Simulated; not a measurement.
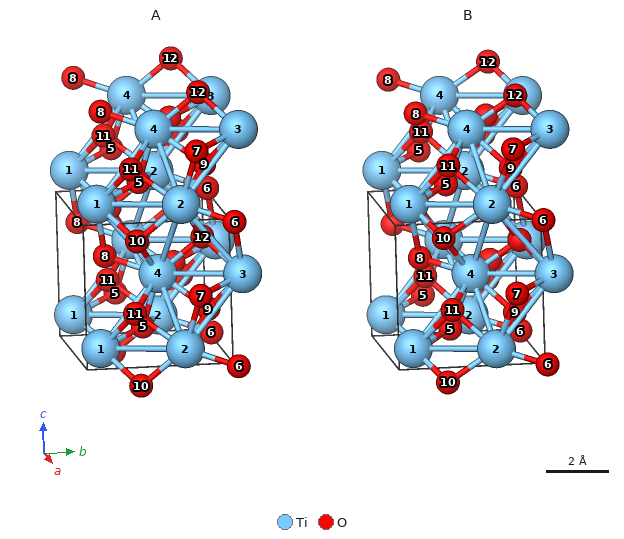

Two geometries of crystalline TiO2 (set up in P2_1/c), drawn at one scale. One is the start of a relaxation, the other its converged end. Style: ball-and-stick. Shown: the cell of the calculation, repeated 2 × 1 × 2 with one cell outlined, slightly off an axis.

Level of theory: DFT, PBE, plane-wave PAW, default files, scalar-relativistic. Settings: plane-wave cutoff 420 eV; k-point mesh 7 × 6 × 7; occupations fermi dirac; smearing width 0.02 eV; no spin polarisation; atoms relaxed in a fixed cell; force threshold 0.02 eV/Å; at most 60 steps.

Question: Which geometry has the lower energy?

Answer: Structure A is the relaxed one. The largest moves, 0.22 Å, are those of O9, O10, O11 and O12. O9 goes along [1 3 2]. Largest moves by element: O 0.22 Å, Ti 0.14 Å. The cell doesn't change. Among the contacts that change: Ti1–Ti3 3.278 → 3.038 Å, Ti1–O8 2.274 → 2.041 Å, Ti1–O10 1.821 → 2.031 Å, Ti1–Ti3 (another image) 3.000 → 3.184 Å. Among the angles between lasting bonds that change: Ti3–O8–Ti4 157.5° → 144.7°, Ti2–O12–Ti4 95.1° → 106.8°, Ti1–O12–Ti4 147.1° → 138.5°. The space group stays P2_1/c (No. 14). After 4 geometry steps the energy has fallen by 301 meV per atom. Largest force component: 5.9 eV/Å at the start, 0.013 eV/Å at the end. The run took 14 s on 4 threads of AMD EPYC 9R45 (Zen 5) (shared host), peak memory 0.92 GiB.
